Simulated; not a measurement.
# Pt: a failed or faulty run and its cure

System: Pt (Fm-3m, 1 atom in the cell).
Method of run 1: DFT, LDA, plane waves, PAW.

The structure derives from an entry of the Crystallography Open Database. Text and figures count atoms from 1; the logs count them from 0 in places.

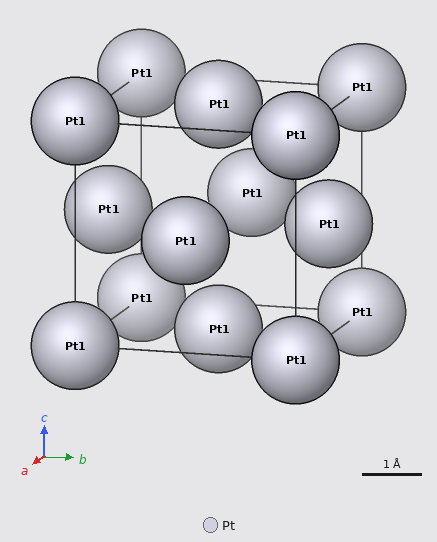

Figure 1. The structure as given in the input (spheres-only view of the cell 4 times as large as that of the calculation, set on its symmetry axes, seen slightly off an axis; atoms are numbered from 1 in the order of the input). An atom can appear more than once, as a periodic image.

**Input file, run 1**
```yaml
crystal:
  lattice:
    - [0.0, 1.9579, 1.9579]
    - [1.9579, 0.0, 1.9579]
    - [1.9579, 1.9579, 0.0]
  atoms:
    - { symbol: Pt, position: [0.0, 0.0, 0.0] }
kpoints:
  mp_grid: { grid: [18, 18, 18] }
  band_path:
    path:
      - [0.0, 0.0, 0.0]
      - [0.5, 0.0, 0.5]
      - [0.625, 0.25, 0.625]
      - [0.375, 0.375, 0.75]
      - [0.0, 0.0, 0.0]
      - [0.5, 0.5, 0.5]
      - [0.5, 0.25, 0.75]
      - [0.5, 0.0, 0.5]
    npoints: 5
scf:
  occupations: { method: fermi_dirac, width: 0.03 }
  convergence: { dr2_threshold: -1.0e-06 }
  max_iter: 50
hamiltonian:
  xc: lda
  pseudopotentials: { kind: paw }
output:
  forces: true
  stress: true
  eigenvalues: true
  efg: { contact_densities: true }
```

Command:
```bash
dft run input.yaml --threads 1 --pin off --max-ram 2048MiB --backend cpu --events-out ev --progress --plain --runs-dir out
```

Hardware: 1 thread of Arm Neoverse V1, 24 GiB of memory available, shared host.

**Output (run 1)**
```
Error: invalid value for `scf.convergence.dr2_threshold`: must be finite and > 0; got -0.000001 eV
```

Q: What went wrong, and how is the input to be mended?

A: A setting was made wrong on purpose: a threshold that can't be met (`scf.convergence.dr2_threshold`). The program refused the input: “invalid value for `scf.convergence.dr2_threshold`: must be finite and > 0; got -0.000001 eV”

A run of the same system that converges differs from this input as follows (lines with − go, lines with + come):
```diff
-  convergence: { dr2_threshold: -1.0e-06 }
-  max_iter: 50
```

**Output, shortened to warnings, some set-up lines, iterations and results (run 2)**
```
Basis set: ecut = 420 eV, 283 PW (Γ)
Symmetry: 48 space group operations
k-points: 195 of 5832
Initial density: superposition of atomic densities (neutral atoms: chi_scale 0, normalization atom), corrected by the library's trained network
[...]
SCF iter   1: F=—  HF=-12244.984693 eV  |F-HF|=—  |Δ(HF+E_count)|=         —  Δρ=6.93e-3  dr2=3.25e-3  ethr=1.77e-3  ⟨swp⟩=5.7  Hψ=14165  notcnv=0
SCF iter   2: F=—  HF=-12244.983700 eV  |F-HF|=—  |Δ(HF+E_count)|=   9.93e-4  Δρ=3.44e-3  dr2=6.40e-4  ethr=1.80e-5  ⟨swp⟩=1.6  Hψ=4559  notcnv=0
SCF iter   3: F=—  HF=-12244.983553 eV  |F-HF|=—  |Δ(HF+E_count)|=   1.47e-4  Δρ=2.92e-4  dr2=2.23e-6  ethr=3.56e-6  ⟨swp⟩=2.3  Hψ=3346  notcnv=0
SCF iter   4: F=—  HF=-12244.983554 eV  |F-HF|=—  |Δ(HF+E_count)|=   7.46e-7  Δρ=3.40e-5  dr2=4.59e-8  ethr=1.24e-8  ⟨swp⟩=2.4  Hψ=4157  notcnv=0
SCF iter   5: F=-12244.983554 eV  HF=-12244.983554 eV  |F-HF|=3.22e-10  |Δ(HF+E_count)|=   1.19e-7  Δρ=3.02e-6  dr2=5.61e-10  ethr=2.55e-10  ⟨swp⟩=2.5  Hψ=3825  notcnv=0
SCF iter   6: F=-12244.983554 eV  HF=-12244.983554 eV  |F-HF|=8.37e-11  |Δ(HF+E_count)|=  1.38e-10  Δρ=8.86e-7  dr2=1.10e-10  ethr=3.12e-12  ⟨swp⟩=1.0  Hψ=7639  notcnv=0
SCF 1 converged in 6 iterations: F = -12244.983554 eV  dr2 = 1.10e-10
NSCF: frozen V_eff on 36 k-points
SCF converged after 6 iterations
Free energy (F): -12244.983554 eV
Harris-Foulkes:  -12244.983554 eV  (|F-HF|=8.37e-11)
Internal energy: -12244.977163 eV  (E = F + TS)
E sigma→0 (E₀):  -12244.980358 eV
Entropy (-TS):   -0.006391 eV (-6.391 meV/atom)
Fermi energy:    23.184380 eV
--- Per-component energies (eV) ---
  E_band       = -133.279954
  E_kinetic    = 638.574272
  E_local      = -1461.754293  (includes V_loc(G=0)·N_el)
  E_nonlocal   = 206.833670
  E_hartree    = 540.426379
  E_xc         = -260.603870
  E_vxc        = -303.020276  (∫ρ·V_xc dr)
  E_paw        = -9177.597357  (= ΣΔE_a)
  E_vpaw       = -294.766758  (= ΣTr[D̂ρ^β])
  E_aug_tail   = 0.000184  (compensation charges beyond the density's cutoff)
  E_ewald      = -2731.320018
  E_core_change = 0.463869  (= ΣΔE_core)
  E_smearing   = -0.006391  (= −TS)
  E_closure    = 0.000000  (closes the sum)
  Σ components = -12244.983554   (vs F -12244.983554, Δ=0.00e0)
--- Forces (eV/Å), atoms counted from 1 ---
  atom   1  Pt    -0.00000000     0.00000000     0.00000000
  max |Σ_I F_I| component: 9.04e-32 eV/Å
--- Stress (GPa, compression-positive) ---
       -5.017082      -0.000000       0.000000
        0.000000      -5.017082       0.000000
       -0.000000      -0.000000      -5.017082
  P = ⅓ Tr σ = -5.0171 GPa (-50.171 kbar)
--- PAW observables at the nuclei: V_zz in 10²¹ V/m², potentials from the cell's mean, atoms counted from 1 ---
  atom   1  Pt V_zz =    +0.000000   η = 0.0000   by run symmetry: forbidden
            electrostatic potential = -16129.425599 V   contact ρ = 12038541.714666 e/Å³
```

**The two runs side by side**

| quantity | run 1 | run 2 |
| --- | --- | --- |
| outcome | refused | converged |
| free energy per atom (eV) | – | −12244.9836 |
| pressure (GPa) | – | −5.02 |
| volume per atom (Å³) | – | 15.01 |
| largest force (eV/Å) | – | 0.000 |
| SCF iterations | – | 6 |
| irreducible k-points | – | 195 |
| plane waves at Γ | – | 283 |

Notes on run 2: The program warns: the field gradients leave out spin–orbit coupling. Spin–orbit coupling is left out, which matters for Pt. The cell is under a tension of 5.0 GPa at this level, so it is not at its volume of zero pressure.
